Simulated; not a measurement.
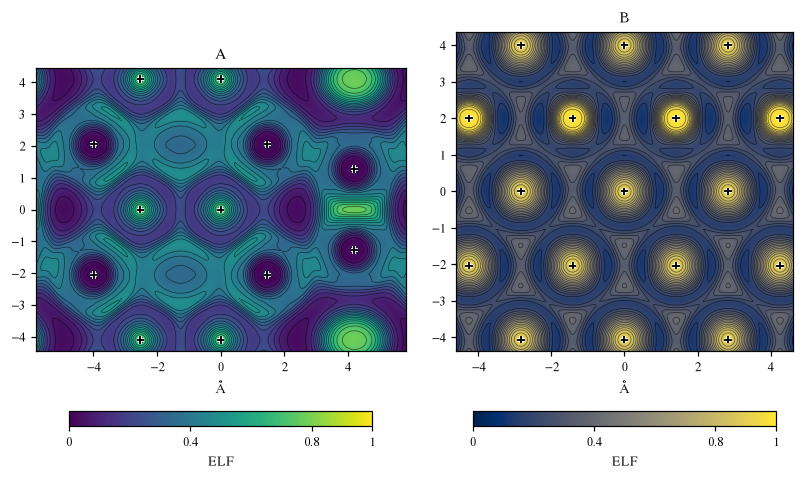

The ELF of 2 systems, each on a plane through atoms (crosses mark nuclei in the plane).

Computed with DFT r2SCAN, scalar-relativistic, plane waves, PAW.

System 1: NiGe2, the (011̄) plane of the conventional cell. Space group Cmce; a structure taken from a database or generated by program, which may or may not match a known phase; computed pressure about −4 GPa in this cell; computed without spin polarisation.

```yaml
crystal:
  lattice:
    - [10.93183, 0.00000, 0.00000]
    - [0.00000, 5.80869, 0.00000]
    - [0.00000, 0.00000, 5.80230]
  atoms:
    - { symbol: Ni, position: [0.11538, 0.00000, 0.50000] }
    - { symbol: Ni, position: [0.61538, 0.50000, 0.50000] }
    - { symbol: Ni, position: [0.38462, 0.00000, 0.00000] }
    - { symbol: Ni, position: [0.88462, 0.50000, 0.00000] }
    - { symbol: Ni, position: [0.38462, 0.50000, 0.50000] }
    - { symbol: Ni, position: [0.88462, 0.00000, 0.50000] }
    - { symbol: Ni, position: [0.11538, 0.50000, 0.00000] }
    - { symbol: Ni, position: [0.61538, 0.00000, 0.00000] }
    - { symbol: Ge, position: [0.00000, 0.15468, 0.84363] }
    - { symbol: Ge, position: [0.50000, 0.65468, 0.84363] }
    - { symbol: Ge, position: [0.00000, 0.34532, 0.34363] }
    - { symbol: Ge, position: [0.50000, 0.84532, 0.34363] }
    - { symbol: Ge, position: [0.00000, 0.65468, 0.65637] }
    - { symbol: Ge, position: [0.50000, 0.15468, 0.65637] }
    - { symbol: Ge, position: [0.00000, 0.84532, 0.15637] }
    - { symbol: Ge, position: [0.50000, 0.34532, 0.15637] }
    - { symbol: Ge, position: [0.25000, 0.24866, 0.75000] }
    - { symbol: Ge, position: [0.75000, 0.74866, 0.75000] }
    - { symbol: Ge, position: [0.25000, 0.75134, 0.25000] }
    - { symbol: Ge, position: [0.75000, 0.25134, 0.25000] }
    - { symbol: Ge, position: [0.25000, 0.25134, 0.25000] }
    - { symbol: Ge, position: [0.75000, 0.75134, 0.25000] }
    - { symbol: Ge, position: [0.25000, 0.74866, 0.75000] }
    - { symbol: Ge, position: [0.75000, 0.24866, 0.75000] }
```

System 2: Fe3Co, the (010) plane of the conventional cell. Space group Cmmm; a structure taken from a database or generated by program, which may or may not match a known phase; spin-polarised.

```yaml
crystal:
  lattice:
    - [2.83915, 0.00000, 0.00000]
    - [0.00000, 4.03209, 0.00000]
    - [0.00000, 0.00000, 8.05829]
  atoms:
    - { symbol: Fe, position: [0.00000, 0.50000, 0.75191] }
    - { symbol: Fe, position: [0.50000, 0.00000, 0.75191] }
    - { symbol: Fe, position: [0.00000, 0.00000, 0.50000] }
    - { symbol: Fe, position: [0.50000, 0.50000, 0.50000] }
    - { symbol: Fe, position: [0.00000, 0.50000, 0.24809] }
    - { symbol: Fe, position: [0.50000, 0.00000, 0.24809] }
    - { symbol: Co, position: [0.00000, 0.00000, 0.00000] }
    - { symbol: Co, position: [0.50000, 0.50000, 0.00000] }
```

Match each panel to its system.

Panel A is system 1, NiGe2: the plane holds Ni and Ge. Ni–Ge (2.52 Å): the ELF is about 0.45 at the midpoint. Panel B is system 2, Fe3Co: the plane holds Fe and Co. Fe–Co (2.45 Å): the ELF is about 0.25 at the midpoint: no localised pair shows between them.

Of two timed runs behind this (r2SCAN single point; inputs of 4 to 12 atoms), the shorter took 90 s of wall time and the longer 94 s, on 4 threads of Intel Xeon 6975P-C (Granite Rapids). Launch command: `dft run input.yaml --threads 4 --pin off --max-ram 8192MiB --backend cpu --events-out ev --progress --plain --runs-dir out`. The hosts were shared, so the times are rough. The program was a development build.
